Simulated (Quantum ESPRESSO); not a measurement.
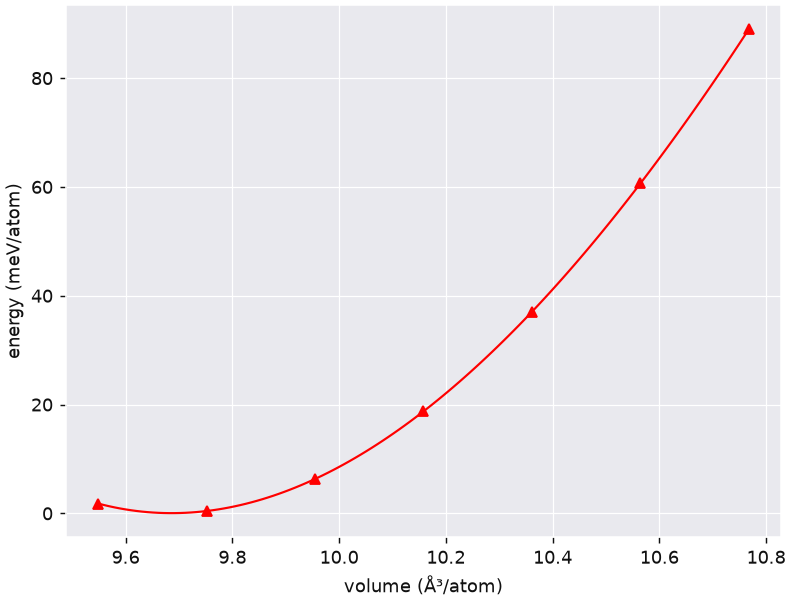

Plotted: energy against volume.

Method: plane-wave DFT, no spin polarisation; energies at scaled volumes of the given cell, shape and fractions fixed, counted from the fit's minimum, third-order Birch-Murnaghan fit (Quantum ESPRESSO 7.5). Level: LDA.

### For which of these solids was it computed?
A. CaHCl, P4/nmm (No. 129)
B. HfPbO₃, Pm-3m (No. 221)
C. TiC, Fm-3m (No. 225)

C, TiC: energy from 0.40 meV/atom to 89.01 meV/atom, V0 9.686 Å³/atom, B0 282 GPa. The others give: CaHCl, energy from 0.07 meV/atom to 12.61 meV/atom, V0 16.7 Å³/atom, B0 47.4 GPa; HfPbO₃, energy from 0.40 meV/atom to 95.50 meV/atom, V0 13.58 Å³/atom, B0 193 GPa.

For CaHCl, limits of the calculation: the atomic fractions, and in a volume scan the shape, are frozen while scaling, which makes layered, chain and framework solids too stiff.

For HfPbO₃, limits of the calculation: spin-orbit coupling left out, heavy elements.

Timing: 3 timed runs behind this (LDA equation of state; inputs of 2 to 6 atoms) needed 33 s to 3.3 min of wall time each, on 2 MPI ranks of various Arm Neoverse and Intel Xeon processors. Launch command: `OMP_NUM_THREADS=1 mpirun -n 2 pw.x -nk 2 -in pw.in > pw.out`. The hosts were shared, so the times are rough.
